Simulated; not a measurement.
## Hf₂S: a failed or faulty run and its cure

System: Hf₂S (6 atoms in the cell).
Method of run A: DFT, PBE, plane waves, PAW.

The structure derives from a Materials Project entry. Text and figures count atoms from 1; the logs count them from 0 in places.

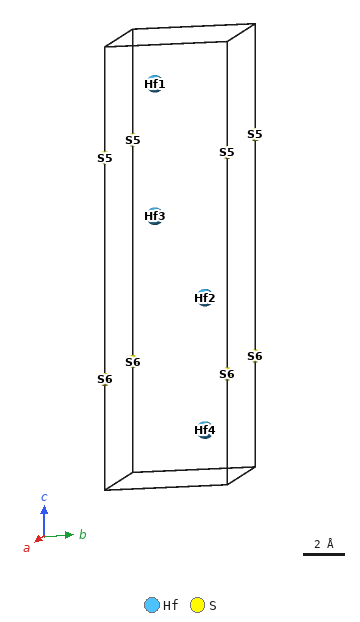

**Figure 1.** The structure as given in the input (ball-and-stick view of the cell of the calculation, seen slightly off an axis; atoms are numbered from 1 in the order of the input).

**Input, run A**
```yaml
crystal:
  lattice:
    - [6.40272884, 0.0, 0.0]
    - [-3.20136442, 5.54492583, 0.0]
    - [0.0, 0.0, 22.3082944]
  atoms:
    - { symbol: Hf, position: [0.6666666667, 0.3333333333, 0.8993957667] }
    - { symbol: Hf, position: [0.3333333333, 0.6666666667, 0.3993957667] }
    - { symbol: Hf, position: [0.6666666667, 0.3333333333, 0.6006042333] }
    - { symbol: Hf, position: [0.3333333333, 0.6666666667, 0.1006042333] }
    - { symbol: S, position: [0.0, 0.0, 0.75] }
    - { symbol: S, position: [0.0, 0.0, 0.25] }
basis:
  ecutwfc: 420
kpoints:
  mp_grid: { grid: [18, 18, 4] }
hamiltonian:
  xc: pbe
scf:
  occupations: { method: gaussian, width: 0.15 }
  max_iter: 75
output:
  forces: true
  eigenvalues: true
  stress: true
```

Command:
```bash
dft run input.yaml --threads 1 --pin off --max-ram 2560MiB --backend cpu --events-out ev --progress --plain --runs-dir out
```

Hardware: 1 thread of Intel Xeon @ 2.50GHz (Skylake/Cascade Lake), 32 GiB of memory available, shared host.

**Output (run A)**
```
band count auto-derived: 75, from the close of a first SCF at 70 (N_el = 116.0; filled up to band 58; 70 by the electrons, moments and atoms)
Engine: dft, x86_64-unknown-linux-gnu
Pseudopotentials: kind: paw
Pseudopotential: Hf, paw, valence charge 26, recommended cutoff 420 eV (normal), Hf.paw
Pseudopotential: S, paw, valence charge 6, recommended cutoff 420 eV (normal), S.paw
Functional definition: PBE
  parameter kappa = 0.804
  parameter beta = 0.06672455060314922
  exchange = pbe_x(kappa = kappa, mu = beta*pi^2/3)
  correlation = pbe_c(beta = beta)
name one with --spill-dir DIR, on a local disk that has 429.9 MiB free on top of a fifth of its size, which is kept free (a 1 TiB disk: 205.22 GiB free)
with nothing else changed it takes a maximum of at least 2.61 GiB, with nothing to spare, and 2.87 GiB leaves up to a tenth: --max-ram 2.87GiB where that set the maximum, else more of the term that did, and with no share typed, where 2.87 GiB is over 0.88 of the host's memory or its container's limit, a share of 0.88 or more that holds the maximum too (--max-ram-frac F), where one does; The budget is ten elevenths of this run's memory maximum, which was set by `override`, `--max-ram`. Only more of that lifts it, as far as the next of its terms, where there is one: `probe`, the memory found free on the host or within its container's limit (plus what this process already holds); `hard-limit-fraction`, `--max-ram-frac`'s share of the host's memory or its container's limit, at most the whole. Or run on fewer --threads (every phase holds memory for each worker), or reduce the deck (k-points, bands, cutoff, basis.xc_grid; a resume cannot: its deck is fixed); --dry-run prints the memory plan (there is none under scf.eigensolver.kind: dense, nor of a phonons: deck that is refused for the q-mesh of its integrals; under relax.cell it leaves out what runs after the relaxation; the manual's page Python interface lists what else it leaves out, under The engine at run.memory_plan())
`preliminary scf` is the first of a solve's two SCFs, on fewer bands: with scf.n_extra_bands typed, at a count that the run does not raise, a solve makes one SCF (not on a resume, whose deck is fixed)
```

### What went wrong, and how is the input to be mended?

The input was spoiled on purpose: a lattice typed in bohr (`crystal.lattice`). Numbers in bohr are read as ångström, so the cell is 1.89 times too large and the atoms hardly bond. The program refused the input: “memory limit exceeded: the `scf loop` phase of `preliminary scf` needs 2.61 GiB against the run's memory maximum of 2.50 GiB; largest carriers: wavefunctions 1.79 GiB, unmodelled-tail allowance 0.28 GiB, ion tables 0.11 GiB, plane-wave basis 0.11 GiB, eigensolver slots 0.07 GiB …”

A run of the same system that converges differs from this input as follows (lines with − go, lines with + come):
```diff
-    - [6.40272884, 0.0, 0.0]
-    - [-3.20136442, 5.54492583, 0.0]
-    - [0.0, 0.0, 22.3082944]
+    - [3.3881782364, 0.0, 0.0]
+    - [-1.6940891182, 2.9342484253, 0.0]
+    - [0.0, 0.0, 11.805041163]
-  mp_grid: { grid: [18, 18, 4] }
+  mp_grid: { grid: [18, 18, 6] }
-  max_iter: 75
```

**Output, shortened to warnings, some set-up lines, iterations and results (run B)**
```
Basis set: ecut = 420 eV, 2331 PW (Γ), exchange–correlation on 48×48×160 points (8 copies of the dense FFT grid, shifted against one another)
Symmetry: 24 space group operations
k-points: 148 of 1944
Initial density: superposition of atomic densities (neutral atoms: chi_scale 0, normalization atom), corrected by the library's trained network
[...]
SCF iter   1: F=—  HF=-64695.741239 eV  |F-HF|=—  |Δ(HF+E_count)|=         —  Δρ=4.74e-3  dr2=3.61e-2  ethr=1.77e-3  ⟨swp⟩=5.0  Hψ=33136  notcnv=0
SCF iter   2: F=—  HF=-64695.739205 eV  |F-HF|=—  |Δ(HF+E_count)|=   2.03e-3  Δρ=3.06e-3  dr2=1.84e-2  ethr=3.11e-5  ⟨swp⟩=2.0  Hψ=12799  notcnv=0
SCF iter   3: F=—  HF=-64695.736794 eV  |F-HF|=—  |Δ(HF+E_count)|=   2.41e-3  Δρ=7.34e-4  dr2=1.85e-3  ethr=1.59e-5  ⟨swp⟩=2.0  Hψ=15915  notcnv=0
SCF iter   4: F=—  HF=-64695.736124 eV  |F-HF|=—  |Δ(HF+E_count)|=   6.71e-4  Δρ=5.16e-4  dr2=6.25e-4  ethr=1.60e-6  ⟨swp⟩=2.0  Hψ=15619  notcnv=0
SCF iter   5: F=—  HF=-64695.736085 eV  |F-HF|=—  |Δ(HF+E_count)|=   3.88e-5  Δρ=2.03e-4  dr2=5.73e-5  ethr=5.39e-7  ⟨swp⟩=3.0  Hψ=17874  notcnv=0
SCF iter   6: F=—  HF=-64695.736096 eV  |F-HF|=—  |Δ(HF+E_count)|=   1.10e-5  Δρ=5.43e-5  dr2=5.40e-6  ethr=4.94e-8  ⟨swp⟩=2.0  Hψ=12294  notcnv=0
SCF iter   7: F=—  HF=-64695.736096 eV  |F-HF|=—  |Δ(HF+E_count)|=   4.11e-7  Δρ=1.25e-5  dr2=2.28e-7  ethr=4.65e-9  ⟨swp⟩=2.0  Hψ=16005  notcnv=0
SCF iter   8: F=-64695.736096 eV  HF=-64695.736096 eV  |F-HF|=1.18e-8  |Δ(HF+E_count)|=   2.52e-8  Δρ=3.54e-6  dr2=1.39e-8  ethr=8.62e-11  ⟨swp⟩=9.1  Hψ=49873  notcnv=0
SCF 1 converged in 8 iterations: F = -64695.736096 eV  dr2 = 1.39e-8
SCF converged after 8 iterations
Free energy (F): -64695.736096 eV
Harris-Foulkes:  -64695.736096 eV  (|F-HF|=1.18e-8)
Internal energy: -64695.707669 eV  (E = F + TS)
E sigma→0 (E₀):  -64695.721883 eV
Entropy (-TS):   -0.028427 eV (-4.738 meV/atom)
Fermi energy:    18.200076 eV
--- Per-component energies (eV) ---
  E_band       = 38.221256
  E_kinetic    = 1909.201555
  E_local      = -22396.347114  (includes V_loc(G=0)·N_el)
  E_nonlocal   = -4921.947728
  E_hartree    = 10501.903180
  E_xc         = -1395.942614
  E_vxc        = -1242.012194  (∫ρ·V_xc dr)
  E_paw        = -28909.170459  (= ΣΔE_a)
  E_vpaw       = 5685.537238  (= ΣTr[D̂ρ^β])
  E_aug_tail   = -0.000002  (compensation charges beyond the density's cutoff)
  E_ewald      = -19483.404487
  E_smearing   = -0.028427  (= −TS)
  E_closure    = -0.000000  (closes the sum)
  Σ components = -64695.736096   (vs F -64695.736096, Δ=0.00e0)
--- Forces (eV/Å), atoms counted from 1 ---
  atom   1  Hf     0.00000000    -0.00000000     0.01256748
  atom   2  Hf     0.00000000     0.00000000     0.01256748
  atom   3  Hf    -0.00000000    -0.00000000    -0.01256748
  atom   4  Hf     0.00000000     0.00000000    -0.01256748
  atom   5  S      0.00000000     0.00000000     0.00000000
  atom   6  S      0.00000000    -0.00000000     0.00000000
  max |Σ_I F_I| component: 1.50e-17 eV/Å
--- Stress (GPa, compression-positive) ---
       -0.080666       0.000000       0.000000
        0.000000      -0.080666       0.000000
        0.000000       0.000000       0.084716
  P = ⅓ Tr σ = -0.0255 GPa (-0.255 kbar)
```

**The two runs side by side**

| quantity | run A | run B |
| --- | --- | --- |
| outcome | refused | converged |
| free energy per atom (eV) | – | −10782.6227 |
| gap on the mesh (eV) | – | 0.00 |
| pressure (GPa) | – | −0.03 |
| volume per atom (Å³) | – | 19.56 |
| largest force (eV/Å) | – | 0.013 |
| SCF iterations | – | 8 |
| irreducible k-points | – | 148 |
| plane waves at Γ | – | 2331 |

Notes on run B: Spin–orbit coupling is left out, which matters for Hf.
